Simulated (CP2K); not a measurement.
## MgI$_{2}$: single-point calculation

System: MgI$_{2}$ (P-3m1, 3 atoms in the cell).
Method: with the settings of its input (CP2K 2026.2).

The structure derives from an entry of the Crystallography Open Database. The run did not end well. The geometry comes from this level: r2scan-rvv10.

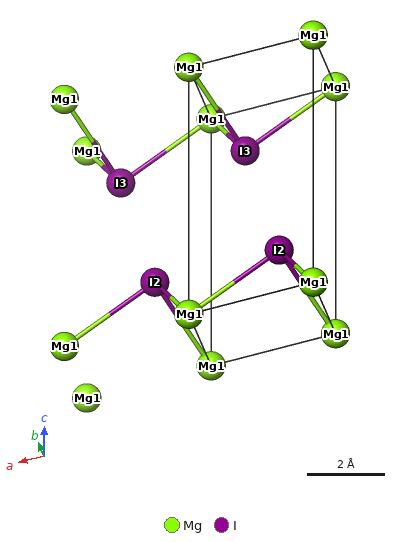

Fig. 1: The structure (ball-and-stick view of the cell of the calculation, repeated 2 × 1 × 1, seen at an oblique angle; atoms are numbered from 1 in the order of the input). Near neighbours in the crystal (not all of them lie inside the picture): Mg has 6 I at 2.92 Å; I has 3 Mg at 2.92 Å.

Input
```
&GLOBAL
 PROJECT run
 RUN_TYPE ENERGY_FORCE
 PRINT_LEVEL LOW
&END GLOBAL
&FORCE_EVAL
 METHOD QS
 STRESS_TENSOR ANALYTICAL
 &DFT
  BASIS_SET_FILE_NAME BASIS_MOLOPT
  POTENTIAL_FILE_NAME GTH_POTENTIALS
  &QS
   EXTRAPOLATION USE_GUESS
  &END QS
  &MGRID
   CUTOFF 700
   REL_CUTOFF 50
  &END MGRID
  &XC
   &XC_FUNCTIONAL PBE
   &END XC_FUNCTIONAL
  &END XC
  &KPOINTS
   SCHEME MONKHORST-PACK 5 5 3
   SYMMETRY F
   FULL_GRID F
  &END KPOINTS
  &SCF
   ADDED_MOS 9
   EPS_SCF 1e-6
   MAX_SCF 2
   &DIAGONALIZATION
   &END DIAGONALIZATION
   &MIXING
    METHOD BROYDEN_MIXING
    ALPHA 0.3
   &END MIXING
   &SMEAR
    METHOD FERMI_DIRAC
    ELECTRONIC_TEMPERATURE [K] 232
   &END SMEAR
   &PRINT
    &ITERATION_INFO
    &END ITERATION_INFO
   &END PRINT
  &END SCF
  &PRINT
   &BAND_STRUCTURE
    FILE_NAME bands.bs
    ADDED_MOS 6
    &KPOINT_SET
     UNITS B_VECTOR
     SPECIAL_POINT 0.00000000 0.00000000 0.00000000
     NPOINTS 0
    &END KPOINT_SET
    &KPOINT_SET
     UNITS B_VECTOR
     SPECIAL_POINT 0.50000000 0.00000000 0.00000000
     NPOINTS 0
    &END KPOINT_SET
    &KPOINT_SET
     UNITS B_VECTOR
     SPECIAL_POINT 0.33333333 0.33333333 0.00000000
     NPOINTS 0
    &END KPOINT_SET
    &KPOINT_SET
     UNITS B_VECTOR
     SPECIAL_POINT 0.00000000 0.00000000 0.50000000
     NPOINTS 0
    &END KPOINT_SET
    &KPOINT_SET
     UNITS B_VECTOR
     SPECIAL_POINT 0.50000000 0.00000000 0.50000000
     NPOINTS 0
    &END KPOINT_SET
    &KPOINT_SET
     UNITS B_VECTOR
     SPECIAL_POINT 0.33333333 0.33333333 0.50000000
     NPOINTS 0
    &END KPOINT_SET
    &KPOINT_SET
     UNITS B_VECTOR
     SPECIAL_POINT 0.00000000 0.46875000 0.32291700
     NPOINTS 0
    &END KPOINT_SET
   &END BAND_STRUCTURE
  &END PRINT
 &END DFT
 &SUBSYS
  &CELL
   A 4.15663778 0.00000000 0.00000000
   B -2.07831889 3.59975391 0.00000000
   C 0.00000000 0.00000000 6.87561197
  &END CELL
  &COORD
   SCALED
   Mg -0.00000000 -0.00000000 0.00000000
   I 0.33333333 0.66666667 0.24257398
   I 0.66666667 0.33333333 0.75742602
  &END COORD
  &KIND Mg
   BASIS_SET DZVP-MOLOPT-SR-GTH
   POTENTIAL GTH-PBE
  &END KIND
  &KIND I
   BASIS_SET DZVP-MOLOPT-SR-GTH
   POTENTIAL GTH-PBE
  &END KIND
 &END SUBSYS
 &PRINT
  &STRESS_TENSOR
  &END STRESS_TENSOR
  &FORCES
  &END FORCES
 &END PRINT
&END FORCE_EVAL
```

Launch command:
```bash
cp2k.psmp -i run.inp
```

Log
```
zj5h53

 CP2K| version string:                                       CP2K version 2026.2
 CP2K|            -lib tblite libvori libbqb
 CP2K| Input file name                                                   run.inp

 GLOBAL| Force Environment number                                              1
 GLOBAL| Cholesky decomposition library                                ScaLAPACK
 GLOBAL| Direct generalized diagonalization requested                          F
 GLOBAL| Matrix multiplication library                                 ScaLAPACK

 GENERATE|  Preliminary Number of Bonds generated:                             0
 GENERATE|  Achieved consistency in connectivity generation.

 *******************************************************************************
 *******************************************************************************
 **                                                                           **
 **     #####                         ##              ##                      **
 **    ##   ##            ##          ##              ##                      **
 **   ##     ##                       ##            ######                    **
 **   ##     ##  ##   ##  ##   #####  ##  ##   ####   ##    #####    #####    **
 **   ##     ##  ##   ##  ##  ##      ## ##   ##      ##   ##   ##  ##   ##   **
 **   ##  ## ##  ##   ##  ##  ##      ####     ###    ##   ######   ######    **
 **    ##  ###   ##   ##  ##  ##      ## ##      ##   ##   ##       ##        **
 **     #######   #####   ##   #####  ##  ##  ####    ##    #####   ##        **
 **           ##                                                    ##        **
 **                                                                           **
 **                                                ... make the atoms dance   **
 **                                                                           **
 **                      J. Chem. Phys. 152, 194103 (2020)                    **
 **                                                                           **
 *******************************************************************************

 TOTAL NUMBERS AND MAXIMUM NUMBERS

  Total number of            - Atomic kinds:                                   2
                             - Atoms:                                          3
                             - Shell sets:                                     3
                             - Shells:                                        15
                             - Primitive Cartesian functions:                 17
                             - Cartesian basis functions:                     37
                             - Spherical basis functions:                     35

  Maximum angular momentum of- Orbital basis functions:                        2
                             - Local part of the GTH pseudopotential:          2
                             - Non-local part of the GTH pseudopotential:      4

 SCF PARAMETERS         Density guess:                                    ATOMIC
                        --------------------------------------------------------
                        max_scf:                                               2
                        max_scf_history:                                       0
                        max_diis:                                              4
                        --------------------------------------------------------
                        eps_scf:                                        1.00E-06
                        eps_scf_history:                                0.00E+00
                        eps_diis:                                       1.00E-01
                        eps_eigval:                                     1.00E-05
                        --------------------------------------------------------
                        level_shift [a.u.]:                             0.000000
                        added MOs                                         9    0
                        --------------------------------------------------------
                        Mixing method:                            BROYDEN_MIXING
                                                charge density mixing in g-space
                        --------------------------------------------------------
                        Smear method:                                FERMI_DIRAC
                        Electronic temperature [K]:                        232.0
                        Electronic temperature [a.u.]:                  7.35E-04
                        Accuracy threshold:                             1.00E-10
                        --------------------------------------------------------
                        No outer SCF

 Extrapolation method: initial_guess

 Number of electrons:                                                         24
 Number of occupied orbitals:                                                 12
 Number of molecular orbitals:                                                21

 Number of orbital functions:                                                 35
 Number of independent orbital functions:                                     35

 SCF WAVEFUNCTION OPTIMIZATION

  ------------------------------------------------------------------------------
     1 NoMix/Diag. 0.30E+00    0.3     1.78742438       -86.4718128266 -8.65E+01
     2 Broy./Diag. 0.30E+00    0.5     0.04117704       -86.2352630955  2.37E-01

  Leaving inner SCF loop after reaching     2 steps.

  Electronic density on regular grids:        -23.9999998127        0.0000001873
  Core density on regular grids:               23.9999999969       -0.0000000031
  Total charge density on r-space grids:        0.0000001842
  Total charge density g-space grids:           0.0000001842

  Overlap energy of the core charge distribution:               0.00000000000000
  Self energy of the core charge distribution:               -195.71329376830329
  Core Hamiltonian energy:                                     53.19790915930751
  Hartree energy:                                              69.43093205108164
  Exchange-correlation energy:                                -13.15081053754692
  Electronic entropic energy:                                  -0.00000000000000
  Fermi energy:                                                 0.16516213675650

  Total energy:                                               -86.23526309546104
  Total energy (extrapolated to T->0):                        -86.23526309546104

 *******************************************************************************
 *   ___                                                                       *
 *  /   \                                                                      *
 * [ABORT]                                                                     *
 *  \___/     SCF run NOT converged. To continue the calculation regardless,   *
 *    |             please set the keyword IGNORE_CONVERGENCE_FAILURE.         *
 *  O/|                                                                        *
 * /| |                                                                        *
 *******************************************************************************

 ===== Routine Calling Stack =====

            4 scf_env_do_scf
            3 qs_energies
            2 qs_forces
            1 CP2K

Program received signal SIGABRT: Process abort signal.

Backtrace for this error:
#0  0x5411db0cf957 in ???
#1  0x5411fb984cac in __pthread_kill_implementation
#2  0x5411fb92bfb7 in raise
#3  0x5411fb915d37 in abort
#4  0x5411db7a2d83 in ???
#5  0x5411db7a4297 in ???
#6  0x5411dc6799ab in ???
#7  0x5411dc683c7b in ???
#8  0x5411dc4f555b in ???
#9  0x5411db384d13 in ???
#10  0x5411db17a0cf in ???
#11  0x5411dba5745f in ???
#12  0x5411dba59d0b in ???
#13  0x5411db170db3 in ???
#14  0x5411db16ef13 in ???
#15  0x5411fb916573 in __libc_start_call_main
#16  0x5411fb916657 in __libc_start_main_impl
#17  0x5411db16f06f in ???
#18  0xffffffffffffffff in ???
```

What the run reported

```csv
quantity,value
outcome,not converged
space group (tolerance 0.01 Å),P-3m1 (164)
hardware,"2 threads of Arm Neoverse V2, 24 GiB of memory available, shared host"
wall time,1.5 s (CPU time 2.5 s)
peak memory,0.46 GiB
```

What went wrong

Some settings of this run were drawn to be unusual or wrong. The run did not converge. Its last values aren't those of a finished run.
